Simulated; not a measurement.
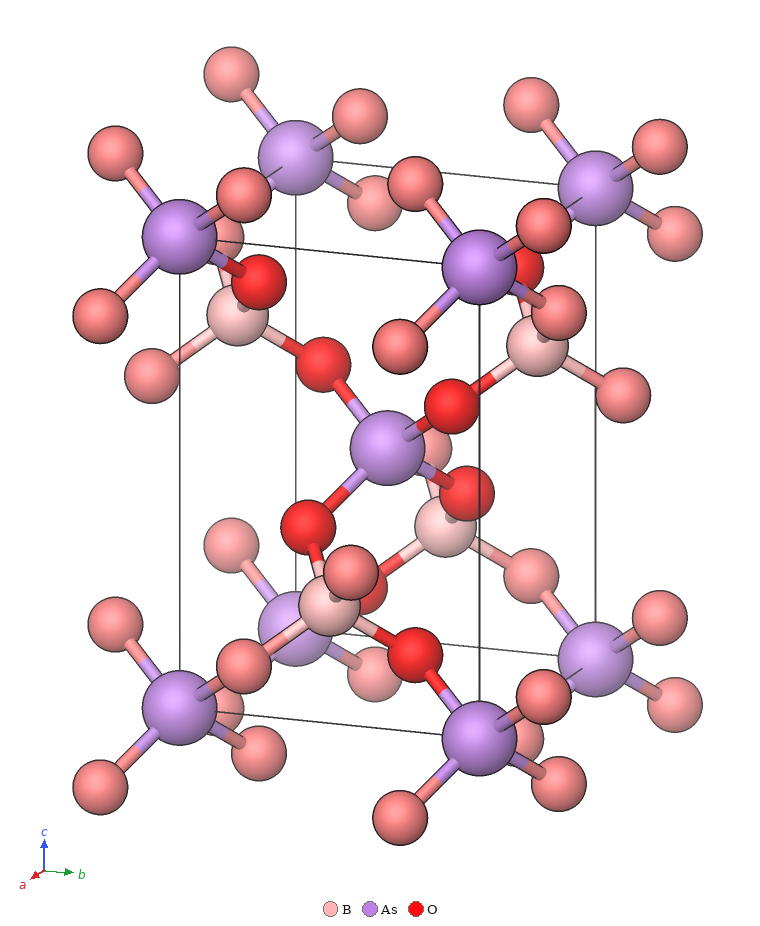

This ball-and-stick model is shown slightly off an axis. The edges of the conventional unit cell are marked. Atoms outside the box are added where they are bonded to one inside, in fainter colours.

BAsO4, space group I-4 (No. 82), a = 4.485 Å, b = 4.485 Å, c = 6.813 Å, α = 90.00°, β = 90.00°, γ = 90.00°. The model was built from a structure as deposited in the Crystallography Open Database. Earlier steps of the study, as a rule a relaxation of our own, may have changed the cell and positions, so they can lie some per cent off the listed ones. A calculation with the program used it as input.

This one geometry was computed with an electronic-structure code (DFT, plane waves, PAW) at three levels of theory: PBE, HSE06 and r2SCAN. It was relaxed beforehand with r2SCAN.

### Which level gives the highest pressure at this volume, and what does that say about its equilibrium volume?

Highest: PBE (6.6 GPa), which points to the largest equilibrium volume. Lowest, with the smallest volume: HSE06 (-1.0 GPa). Levels within 0.5 GPa of each other can't be told apart.

### How does the band gap change with the level of theory?

PBE: a gap of 4.86 eV, indirect; r2SCAN: a gap of 5.52 eV, indirect; HSE06: a gap of 6.86 eV, indirect.

### Collect the results in a table.

| level | cutoff (eV) | k-mesh of the run's cell | gap (eV) | pressure (GPa) |
| --- | --- | --- | --- | --- |
| PBE | 420 | 8×8×8 | 4.86 | 6.6 |
| HSE06 | 420 | 4×4×4 | 6.86 | -1.0 |
| r2SCAN | 500 | 8×8×8 | 5.52 | 0.0 |

Gaps are taken on the k-mesh or band path of each run.

Wall-clock times with 6 atoms in the input: PBE single point, 5.4 s; r2SCAN single point, 11 s; HSE06 single point, 40 s. They ran on 4 threads of Arm Neoverse V1. Launch command: `dft run input.yaml --threads 4 --pin off --max-ram 4608MiB --backend cpu --events-out ev --progress --plain --runs-dir out`. The times give a sense of scale, and aren't a controlled comparison. The hosts were shared, so the times are rough. The program was a development build.
